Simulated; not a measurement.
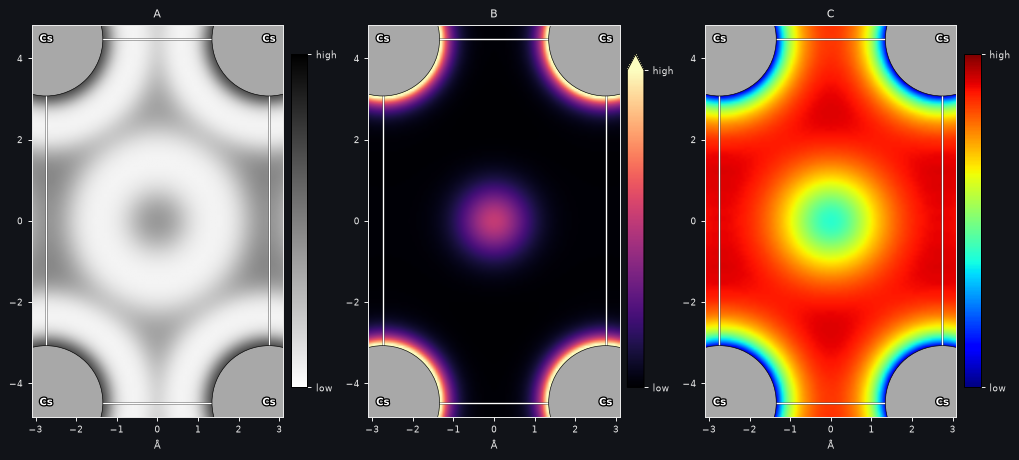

Cs: 3 fields on the (100) plane of the conventional cell, with unlabelled colour scales. Grey discs cover the atomic cores.

Space group P6₃/mmc; a cell that goes back to a database of computed crystals (as listed there, or changed since), not necessarily the ambient phase.

Theory: DFT PBE, scalar-relativistic, plane waves, PAW.

The calculation's input:

```
crystal:
  lattice:
    - [5.5663060538, 0.0, 0.0]
    - [-2.7831530269, 4.8205624479, 0.0]
    - [0.0, 0.0, 9.25847896]
  atoms:
    - { symbol: Cs, position: [0.33333333, 0.66666667, 0.25] }
    - { symbol: Cs, position: [0.66666667, 0.33333333, 0.75] }
basis:
  ecutwfc: 420
kpoints:
  mp_grid: { grid: [12, 12, 6] }
hamiltonian:
  xc: pbe
scf:
  occupations: { method: gaussian, width: 0.1 }
output:
  forces: true
  stress: true
  eigenvalues: true
  write_density: true
  write_potential: true
  elf: true
  volumetric_format: npy
relax:
  adjacent_minimum: "off"
  f_tol: 0.005
  max_steps: 80
  cell: { stress_tol: 0.05 }
```

Command:

```sh
dft run input.yaml --threads 1 --pin off --max-ram 2560MiB --backend cpu --events-out ev --progress --plain --runs-dir out
```

Below, planes, directions and counts refer to the conventional cell (a = 5.49 Å, b = 5.49 Å, c = 8.95 Å, α = 90.00°, β = 90.00°, γ = 120.00°).

The fields are those of the relaxed geometry.

Q: Match the panels to the quantities (electron localisation function, electrostatic potential energy of an electron and valence pseudo-density).

A: Panel A: electron localisation function. Panel B: valence pseudo-density. Panel C: electrostatic potential energy of an electron (low next to the atoms, rising into the space between them). From the grid: Cs–Cs (5.49 Å): the density is about 0.01 e/Å³ at the midpoint; the ELF is about 0.15 at the midpoint; no shared electron pair shows on this line.

Cost: a run of the PBE cell relaxation behind this (2 atoms in its input) took 36 s of wall time on one thread of Arm Neoverse V1. The host was shared with other jobs. The program was a development build.
